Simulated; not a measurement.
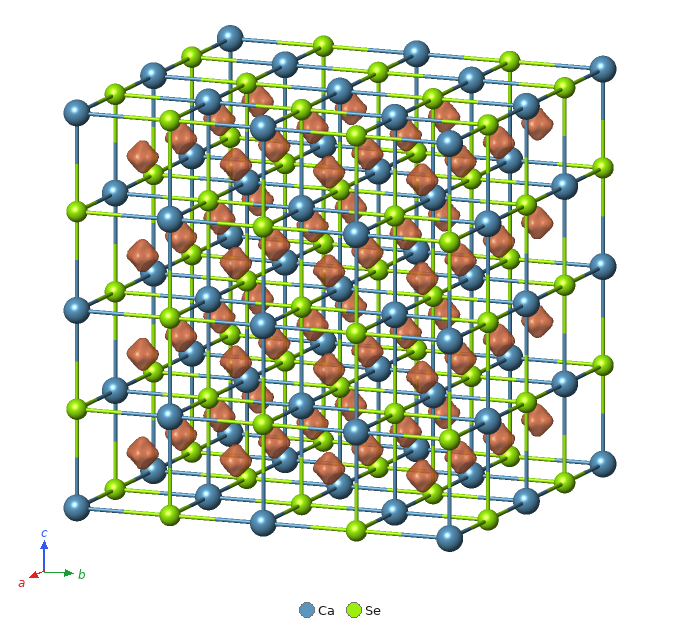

Bond-valence mismatch map for Li+ in CaSe (Fm-3m): the orange surface encloses the points where |V − 1| < 0.1 v.u. (2×2×2 cells, view slightly off an axis). Pale faces close the region where the drawn box cuts it.

At each point the valence sum V of a Li+ ion is computed from the anions within 5 Å (s = exp((R0 − d)/b), R0 fitted to published crystal structures with b = 0.37 Å; R0: Li+–Se 2.032 Å). Points too close to the other cations are excluded (2.2 Å from Ca). Li+ is a guest here, not part of the formula. This is an empirical screen for pathways, not an energy calculation.

Source of the atomic positions: coordinates from a relaxation with DFT PBE, scalar-relativistic, plane waves, PAW.

```yaml
crystal:
  lattice:
    - [5.95873, 0.00000, 0.00000]
    - [0.00000, 5.95873, 0.00000]
    - [0.00000, 0.00000, 5.95873]
  atoms:
    - { symbol: Ca, position: [0.00000, 0.00000, 0.00000] }
    - { symbol: Se, position: [0.50000, 0.00000, 0.00000] }
    - { symbol: Ca, position: [0.00000, 0.50000, 0.50000] }
    - { symbol: Se, position: [0.50000, 0.50000, 0.50000] }
    - { symbol: Ca, position: [0.50000, 0.00000, 0.50000] }
    - { symbol: Se, position: [0.00000, 0.00000, 0.50000] }
    - { symbol: Ca, position: [0.50000, 0.50000, 0.00000] }
    - { symbol: Se, position: [0.00000, 0.50000, 0.00000] }
```

Question: How are the low-mismatch regions connected?

Answer: No path at this level: the regions are isolated pockets that do not connect across cells.

Question: At which mismatch do paths open?

Answer: No path opens below 0.7 v.u. These are grid estimates, good to about 0.1 v.u.

A run of the PBE cell relaxation behind this (2 atoms in its input) needed 5.3 s of wall time on one thread of Arm Neoverse V2. Launch command: `dft run input.yaml --threads 1 --pin off --max-ram 2560MiB --backend cpu --events-out ev --progress --plain --runs-dir out`. The host was shared, and the program was a development build.
